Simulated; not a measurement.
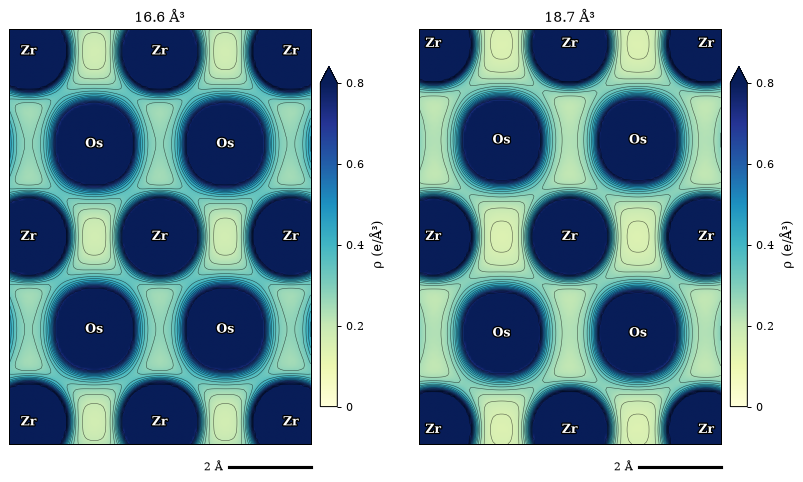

ZrOs. The valence pseudo-density of cells scaled evenly to different volumes (given per atom above each panel), on the (101̄) plane of each (indices in the axes of the cell below), at one length scale and on one colour scale.

Computed without spin polarisation.

Theory: DFT PBE, scalar-relativistic, plane waves, PAW.

Core electrons are frozen (PAW), and the valence fields are smoothed inside the atomic spheres.

The largest cell:

```xyz
2
Lattice="3.3466 0.0000 0.0000 0.0000 3.3466 0.0000 0.0000 0.0000 3.3466" Properties=species:S:1:pos:R:3 pbc="T T T"
Zr    1.6733    1.6733    1.6733
Os    0.0000    0.0000    0.0000
```

| volume (Å³/atom) | Zr–Os contact in the plane (Å) | ρ at its midpoint (e/Å³) | pressure (GPa) | 
| --- | --- | --- | --- |
| 16.62 | 2.784 | 0.355 | 14.8 | 
| 17.68 | 2.842 | ? | ? | 
| 18.74 | 2.898 | 0.300 | −10.8 | 

**Estimate the missing row, and compare with the calculation.**

Over the known rows ln ρ falls by 1.48 per Å of Zr–Os distance (the line through the two), which gives 0.326 e/Å³ at 2.842 Å; the calculation gives 0.325 e/Å³. For the pressure, a straight line in volume between the neighbouring rows gives 2.0 GPa; the calculation gives 0.0, lower because pressure rises ever faster on compression.

Cost: 3 timed runs behind this (PBE single point; inputs of 2 atoms) needed 2.3 to 22 s of wall time each, on one thread of Arm Neoverse V1 (where recorded). Launch command: `dft run input.yaml --threads 1 --pin off --max-ram 2560MiB --backend cpu --events-out ev --progress --plain --runs-dir out`. Some hosts were shared with other jobs. The program was a development build.
